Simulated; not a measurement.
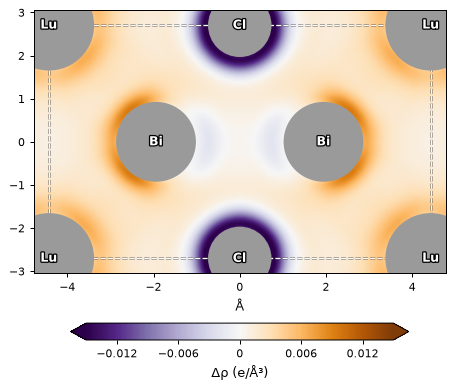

LuBi2ClO4: difference of two self-consistent densities at the same geometry, ρ(LDA) − ρ(PBE), on the (110) plane of the conventional cell. Grey discs cover the cores, where the PAW densities can't be compared. Cores are masked to 1.0 Å (Lu), 0.9 Å (Bi), 0.7 Å (Cl) and 0.6 Å (O).

Space group P4/mmm. Spin-orbit coupling, left out here, splits and shifts the levels of such heavy elements, by tenths of an eV up to several eV.

Both runs: unnamed code, scalar-relativistic, plane waves and PAW, same cutoff, k-points and PAW files (made with PBE).

```
Lu Bi Cl O
1.0
     3.82320    0.00000    0.00000
     0.00000    3.82320    0.00000
     0.00000    0.00000    8.85600
Lu Bi Cl O
1 2 1 4
Direct
  0.00000 0.00000 0.00000
  0.50000 0.50000 0.71930
  0.50000 0.50000 0.28070
  0.00000 0.00000 0.50000
  0.50000 0.00000 0.84800
  0.00000 0.50000 0.84800
  0.50000 0.00000 0.15200
  0.00000 0.50000 0.15200
```

**How does the change of level move the electrons?**

Against PBE, and outside the masked cores, the largest gain lies at the edge of the masked core of Bi, and the largest loss lies at the edge of the masked core of O.
- Bader charges are Lu +2.21, Bi +1.79, Cl −0.75 and O −1.26 e with PBE and Lu +2.16, Bi +1.75, Cl −0.73 and O −1.24 e with LDA.
- At this volume the pressure is 4 GPa with PBE and −5 GPa with LDA.
- The gap on the mesh is 1.25 eV with PBE and 1.10 eV with LDA.

Run times: 38 s (LDA) and 41 s (base cell), on 2 threads of Arm Neoverse V1, on a shared host.
